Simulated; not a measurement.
**Cs$_{2}$HgF$_{4}$: density, localisation and related maps**

```cif
data_structure
_symmetry_space_group_name_H-M 'P 1'
_symmetry_Int_Tables_number 1
_cell_length_a 4.6537
_cell_length_b 4.6537
_cell_length_c 14.2731
_cell_angle_alpha 90.000
_cell_angle_beta 90.000
_cell_angle_gamma 90.000
_cell_volume 309.11
loop_
_atom_site_label
_atom_site_type_symbol
_atom_site_fract_x
_atom_site_fract_y
_atom_site_fract_z
_atom_site_occupancy
Cs1 Cs 0.00000 0.00000 0.35823 1
Cs2 Cs 0.50000 0.50000 0.85823 1
Cs3 Cs 0.50000 0.50000 0.14177 1
Cs4 Cs 0.00000 0.00000 0.64177 1
Hg1 Hg 0.00000 0.00000 0.00000 1
Hg2 Hg 0.50000 0.50000 0.50000 1
F1 F 0.00000 0.00000 0.15582 1
F2 F 0.50000 0.50000 0.65582 1
F3 F 0.50000 0.50000 0.34418 1
F4 F 0.00000 0.00000 0.84418 1
F5 F 0.50000 0.00000 0.00000 1
F6 F 0.00000 0.50000 0.50000 1
F7 F 0.00000 0.50000 0.00000 1
F8 F 0.50000 0.00000 0.50000 1
```

Space group I4/mmm; a structure from a database of computed crystals, not necessarily the ambient phase; started from the database structure prototype, which need not be the ambient phase.

All numbers below come from DFT, PBEsol, plane waves, PAW.

Core electrons are frozen (PAW), and the valence fields are smoothed inside the atomic spheres.

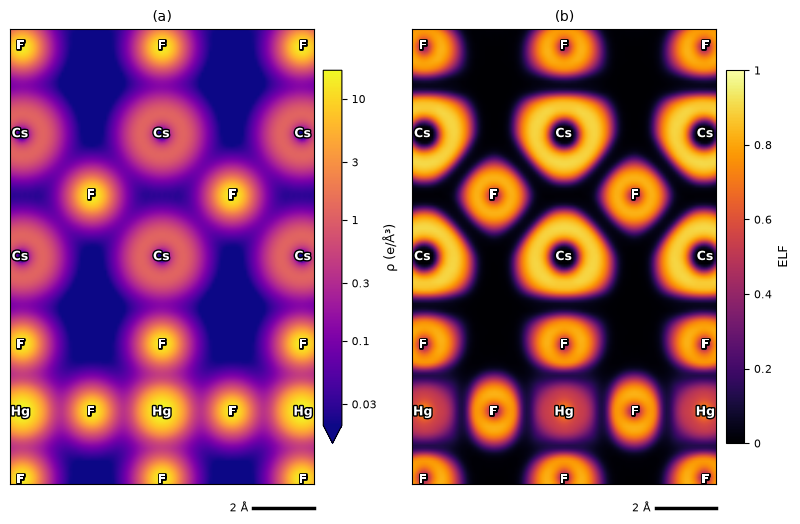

Figure 1. (a) valence charge density (pseudo); (b) electron localisation function on the (010) plane of the conventional cell.

### Read the bonding off the picture.

Atoms in the plane: Cs, Hg and F.
Hg–F (2.22 Å): ρ at the midpoint is about 0.54 e/Å³; the ELF is about 0.15 at the midpoint: no localised pair shows between them.
Cs–F (2.89 Å): ρ at the midpoint is about 0.17 e/Å³, with its minimum of 0.13 e/Å³ about 1.6 Å from Cs; the ELF is about 0.15 at the midpoint and 0.05 at its lowest between the atoms; a largely ionic contact.
Hg–F (2.33 Å): the density is about 0.44 e/Å³ at the midpoint, with its minimum of 0.38 e/Å³ about 1.3 Å from Hg; the ELF is about 0.15 at the midpoint: no localised pair shows between them.
Cs–F (3.08 Å): the density is about 0.11 e/Å³ at the midpoint, with its minimum of 0.09 e/Å³ about 1.7 Å from Cs; the ELF is about 0.10 at the midpoint: a largely ionic contact.
Between the atoms the lowest density in this plane is 0.003 e/Å³.
The features right at Cs and Hg lie inside the PAW spheres, where the map follows smoothed inner orbitals and isn't to be read closely.

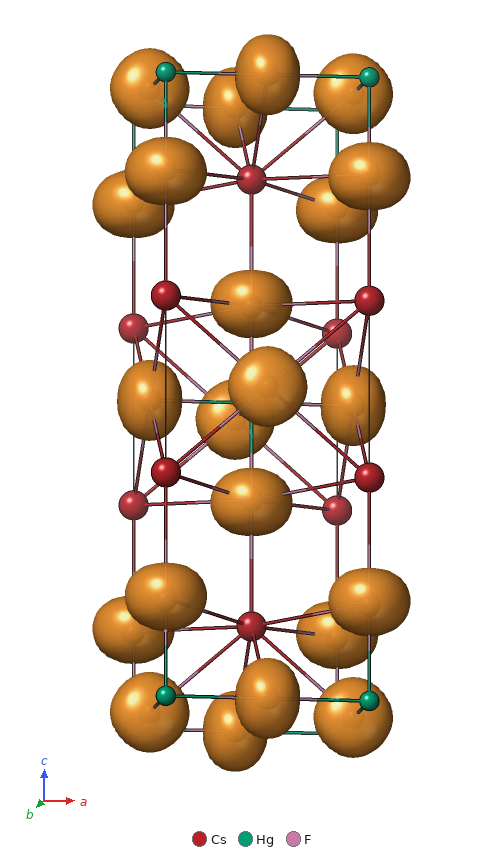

Figure 2. Isosurface of the electron localisation function at 0.65 (orange), seen at an oblique angle. Only the valence region is drawn (cores and ρ < 0.01 e/Å³ removed). Sticks mark near contacts.

### What do the ELF domains correspond to?

The surface consists of eight regions wrapped around F (the valence shell of each), counted in one cell of 14 atoms. Regions shared between cells count once.

### Does the calculation make it a metal, or give it a gap?

It is gapped, with a Kohn–Sham gap of 2.0 eV on the k-point mesh (the band edges may lie off the mesh, which would make the gap smaller).

Run time: the PBEsol relaxation behind this (7 atoms in its input) needed 21 s on 4 threads of Arm Neoverse V2, with a peak memory of 0.6 GiB. The command was `dft run input.yaml --threads 4 --pin off --max-ram 4608MiB --backend cpu --events-out ev --progress --plain --runs-dir out`. The host was shared, so the time is rough. The program was a development build.
